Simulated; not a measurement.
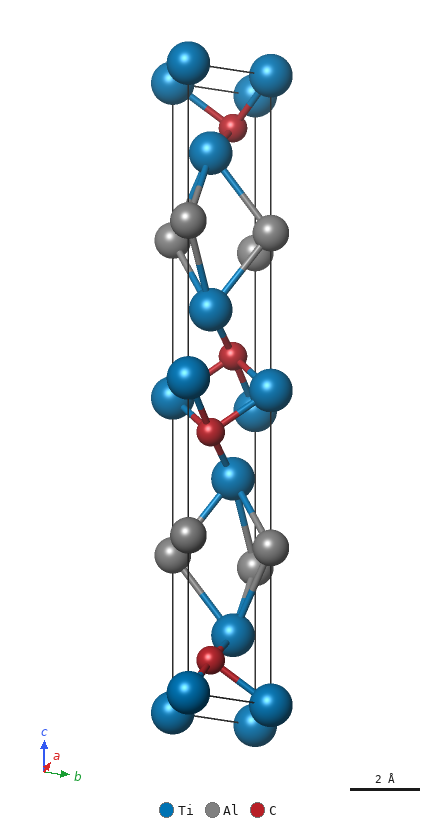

A ball-and-stick rendering, viewed from a general direction. The frame is the conventional unit cell; atoms at its boundary are shown with their periodic copies.

The lattice constants are a = 3.078 Å, b = 3.078 Å, c = 18.722 Å, α = 90.00°, β = 90.00°, γ = 120.00°.

Treated as bonds: Al–Ti up to 3.37 Å, C–Ti up to 2.61 Å (cut-off distances).

Q: What is the chemical formula?

A: Ti3AlC2. The cell holds 6 Ti, 2 Al, 4 C, counting shared atoms by their share.

Q: State the space group and its number.

A: P6_3/mmc (No. 194), with Ti on 2a, Ti on 4f, Al on 2b and C on 4f.

Q: What extended units do the bonds make?

A: The bonds build a three-dimensional framework.

Source of the structure: a structure based on an entry of the Crystallography Open Database. It was relaxed at fixed volume with the program, DFT PBEsol, scalar-relativistic, plane waves, PAW.

At this level of theory the run's own cell isn't at rest (stretched, at -5 GPa), so its distances can differ from those at equilibrium, the more so the softer the solid.

Timing: a run of the PBEsol fixed-volume relaxation behind this (12 atoms in its input) needed 19 s of wall time on 4 threads of Intel Xeon 6975P-C (Granite Rapids), with a peak memory of 0.8 GiB. The host was shared, and the program was a development build.
